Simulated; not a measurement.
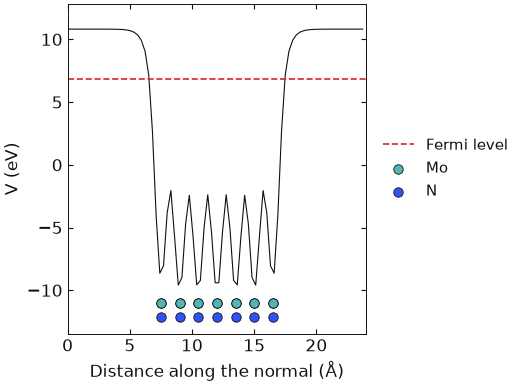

Plane-averaged electrostatic potential energy of an electron across the slab; circles at the bottom mark the heights of the atoms.

The input:

```
crystal:
  lattice:
    - [5.0163454287, 0.0, 0.0]
    - [1.4097833366, 4.81416996, 0.0]
    - [0.0, 0.0, 24.0229111538]
  atoms:
    - { symbol: Mo, position: [0.2393183294, 0.2393183294, 0.3122019622] }
    - { symbol: Mo, position: [0.7606816706, 0.7606816706, 0.3122019622] }
    - { symbol: "N", position: [0.5, 0.5, 0.3122019622] }
    - { symbol: Mo, position: [0.7393183294, 0.2393183294, 0.3748013081] }
    - { symbol: Mo, position: [0.2606816706, 0.7606816706, 0.3748013081] }
    - { symbol: "N", position: [0.0, 0.5, 0.3748013081] }
    - { symbol: Mo, position: [0.7393183294, 0.7393183294, 0.4374006541] }
    - { symbol: Mo, position: [0.2606816706, 0.2606816706, 0.4374006541] }
    - { symbol: "N", position: [0.0, 0.0, 0.4374006541] }
    - { symbol: Mo, position: [0.2393183294, 0.7393183294, 0.5] }
    - { symbol: Mo, position: [0.7606816706, 0.2606816706, 0.5] }
    - { symbol: "N", position: [0.5, 0.0, 0.5] }
    - { symbol: Mo, position: [0.2393183294, 0.2393183294, 0.5625993459] }
    - { symbol: Mo, position: [0.7606816706, 0.7606816706, 0.5625993459] }
    - { symbol: "N", position: [0.5, 0.5, 0.5625993459] }
    - { symbol: Mo, position: [0.7393183294, 0.2393183294, 0.6251986919] }
    - { symbol: Mo, position: [0.2606816706, 0.7606816706, 0.6251986919] }
    - { symbol: "N", position: [0.0, 0.5, 0.6251986919] }
    - { symbol: Mo, position: [0.7393183294, 0.7393183294, 0.6877980378] }
    - { symbol: Mo, position: [0.2606816706, 0.2606816706, 0.6877980378] }
    - { symbol: "N", position: [0.0, 0.0, 0.6877980378] }
basis:
  ecutwfc: 420
kpoints:
  mp_grid: { grid: [7, 7, 1] }
hamiltonian:
  xc: pbe
scf:
  occupations: { method: gaussian, width: 0.1 }
output:
  forces: true
  stress: true
  eigenvalues: true
  write_density: true
  write_potential: true
  elf: true
  volumetric_format: npy
efield:
  axis: 3
  dipole_correction: true
  ramp_width: 0.04
```

Run as:
```bash
dft run input.yaml --threads 2 --pin off --max-ram 5120MiB --backend cpu --events-out ev --progress --plain --runs-dir out
```

### What is the work function?

The work function is 3.94 eV, the same on both faces. The two vacuum levels agree, so the slab has no net dipole along its normal.

### How thick are slab and vacuum?

The outermost atoms are 9.0 Å apart, which leaves 15.0 Å of vacuum in a cell 24.0 Å high.

The electron count is odd and the run has no spin polarisation, so a magnetic state may lie lower. The atoms aren't at rest in this cell (largest force 3.1 eV/Å), so the relaxed material can differ.

The PBE single point behind this (21 atoms in its input) took 4.1 min of wall time on 2 threads of Arm Neoverse V1, with a peak memory of 2 GiB. The host was shared, so the time is rough. The program was a development build.
